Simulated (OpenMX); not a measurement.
# MgSe: 7 runs along one coordinate

System: MgSe (Fm-3m, 2 atoms in the cell).
Method: Kohn-Sham DFT of a periodic cell, PBE, OpenMX 2013 PBE set, no spin polarisation (OpenMX 3.8.5).

The 7 runs differ only in the geometry, by an even scaling of the cell at fixed fractional positions. The structure derives from an entry of the Crystallography Open Database.

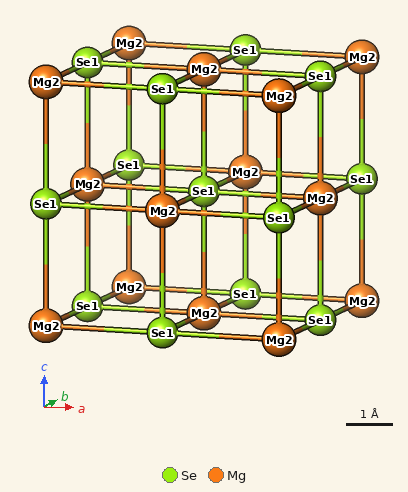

Figure 1. The structure of run 4 (ball-and-stick view of the cell 4 times as large as that of the calculation, set on its symmetry axes, seen slightly off an axis; atoms are numbered from 1 in the order of the input).

## Input of run 4
```
System.CurrrentDirectory             ./
System.Name                          MgSe
DATA.PATH                            ./DFT_DATA13
level.of.stdout                      1
level.of.fileout                     0
Species.Number                       2
<Definition.of.Atomic.Species
  Se  Se7.0-s3p2d2           Se_PBE13
  Mg  Mg7.0-s3p2d1           Mg_PBE13
Definition.of.Atomic.Species>

Atoms.Number                         2
Atoms.SpeciesAndCoordinates.Unit     FRAC
<Atoms.SpeciesAndCoordinates
    1  Se    0.5000000000    0.5000000000    0.5000000000   3.000  3.000
    2  Mg    0.0000000000    0.0000000000    0.0000000000   4.000  4.000
Atoms.SpeciesAndCoordinates>

Atoms.UnitVectors.Unit               Ang
<Atoms.UnitVectors
     0.0000000000    2.7255000000    2.7255000000
     2.7255000000    0.0000000000    2.7255000000
     2.7255000000    2.7255000000    0.0000000000
Atoms.UnitVectors>

scf.XcType                           GGA-PBE
scf.SpinPolarization                 off
scf.ElectronicTemperature            580.226
scf.energycutoff                     260.0
scf.maxIter                          100
scf.EigenvalueSolver                 band
scf.Kgrid                            9 9 9
scf.Mixing.Type                      rmm-diisk
scf.Init.Mixing.Weight               0.05
scf.Min.Mixing.Weight                0.001
scf.Max.Mixing.Weight                0.3
scf.Mixing.History                   25
scf.Mixing.StartPulay                8
scf.criterion                        1.0e-8
scf.stress.tensor                    on
MD.Type                              nomd
```

Command:
```bash
openmx MgSe.dat -nt 1 > MgSe.std
```

Run 3 has the same physical settings and fractional positions; its lattice vectors (Å) are:
```
   0.000000    2.707208    2.707208
   2.707208    0.000000    2.707208
   2.707208    2.707208    0.000000
```

## Results, with one run withheld

| run | volume per atom (Å³) | free energy per atom, from the lowest run given (meV) | gap on the mesh (eV) |
| --- | --- | --- | --- |
| 1 | 19.031 | 48.82 | 1.94 |
| 2 | 19.436 | 31.37 | 1.91 |
| 3 | 19.841 | ? | ? |
| 4 | 20.246 | 8.70 | 1.84 |
| 5 | 20.651 | 2.77 | 1.81 |
| 6 | 21.056 | 0.04 | 1.78 |
| 7 | 21.461 | 0.00 | 1.75 |

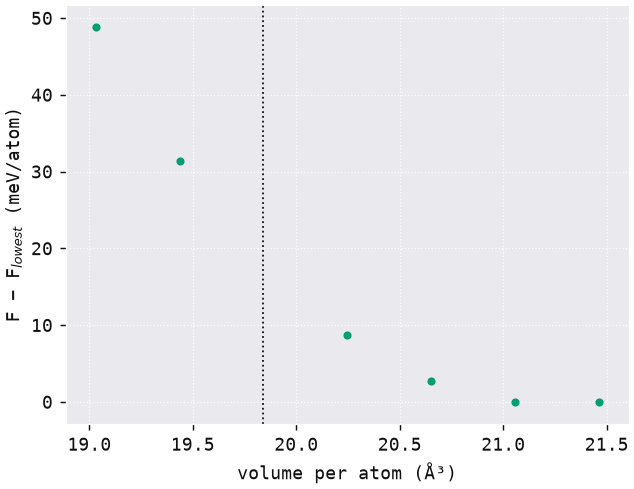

Figure 2. Free energy per atom of the runs given; the dotted line marks run 3.

Estimate the energy of run 3 from the others.

A cubic polynomial in V^(−2/3) (the Birch–Murnaghan form), fitted to the 6 runs given, misses them by at most 0.05 meV per atom. With x = V^(−2/3) − 0.13445 Å⁻², it reads F = 8.0186 + 4066.3 x + 4.9731e+05 x² + 5.3948e+05 x³ (meV per atom). At run 3 it gives 18.11 meV per atom, and the run itself gives 18.14. The fit has its minimum at 21.253 Å³ per atom, where V d²F/dV² gives 55.9 GPa: the bulk modulus at this level, since symmetry fixes the shape and the positions. The gap on the mesh goes, without turning, from 1.94 eV in run 1 to 1.75 eV in run 7; run 3 has 1.88 eV. These are gaps of this functional on this mesh, which can miss the band edges; they aren't the measured gap.

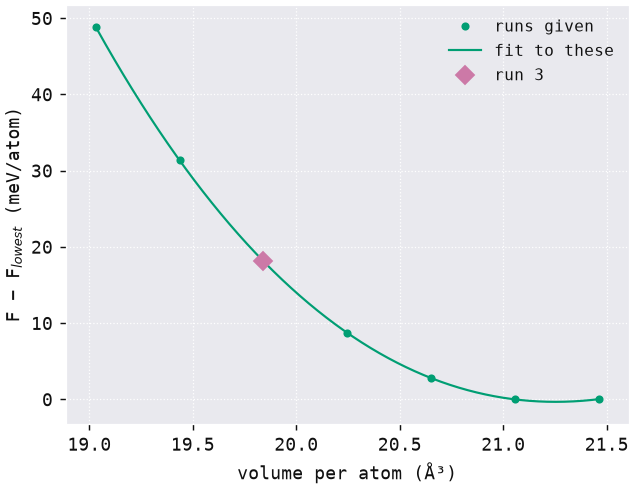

Figure 3. The fit and the withheld run.

## Some lines of the output (run 3)
```
[...]
  Cell_Volume =    267.788016068346 (Bohr^3)
        Total energy (Hartree) at MD = 1
   kloop=0
   kloop=1
   kloop=364
```

Notes: With a small basis of atomic orbitals these values can differ much from converged plane-wave results.

Timing: 7 timed runs behind this (PBE single point; inputs of 2 atoms) needed 86 s to 1.8 min of wall time each (median 89 s), on one thread of Intel Xeon Platinum 8488C (Sapphire Rapids). The hosts were shared with other jobs.
